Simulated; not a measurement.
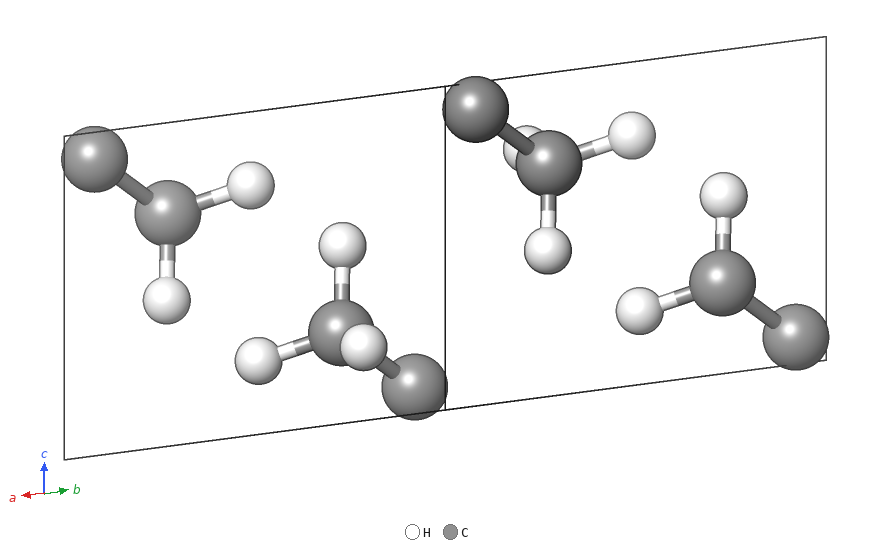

Shown here is a ball-and-stick view of the crystal, taken along [110]. The conventional unit cell is drawn as a box.

Unit-cell dimensions: a = 7.16 Å, b = 6.46 Å, c = 4.08 Å, α = 90.00°, β = 101.05°, γ = 90.00°.

Sticks mark C–C up to 1.76 Å, C–H up to 1.37 Å (cut-off distances).

The composition is H₃C₂.

What lattice type does the structure have?

Base-centred monoclinic.

Which atoms are bonded to H?

One C at about 1.1 Å.

Describe the connectivity.

The bonds build separate H6C4 groups.

The model was built from a structure as deposited in the Crystallography Open Database. The atoms were relaxed in a fixed cell with DFT PBE+D3(BJ), scalar-relativistic, plane waves, PAW.

The PBE+D3(BJ) relaxation behind this (10 atoms in its input) took 10 s on 2 threads of Intel Xeon Platinum 8488C (Sapphire Rapids). The host was shared with other jobs. The program was a development build.
